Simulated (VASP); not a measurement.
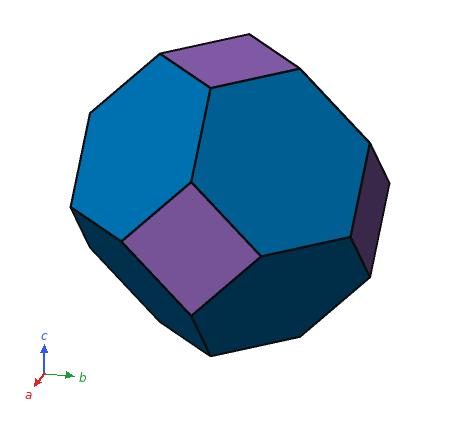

BFDH (Bravais–Friedel–Donnay–Harker) growth shape, computed from the cell and space group alone: each face lies at a distance from the centre proportional to 1/d(hkl), with d taken for the first order that the space group does not extinguish. It ignores bonding, solvent and kinetics. Faces of one form share a colour. Cell of TbS: space group Fm-3m (No. 225), a = 5.566 Å, b = 5.566 Å, c = 5.566 Å, α = 90.00°, β = 90.00°, γ = 90.00°. Source: coordinates from a relaxation with VASP Kohn-Sham DFT of a periodic cell, r2SCAN, VASP PAW PBE potentials, recommended (VASP). Forms under 0.4 % of the area are left out.

**Which form is which colour?**

blue: {111} (d = 3.21 Å, 78 % of the area); purple: {200} (d = 2.78 Å, 22 % of the area).

The r2SCAN cell relaxation behind this (2 atoms in its input) needed 15 min of wall time on one MPI rank of Intel Xeon Platinum 8259CL (Skylake/Cascade Lake). Command: `mpirun -np 1 vasp_std > vasp.out`. The host was shared, so the time is rough.
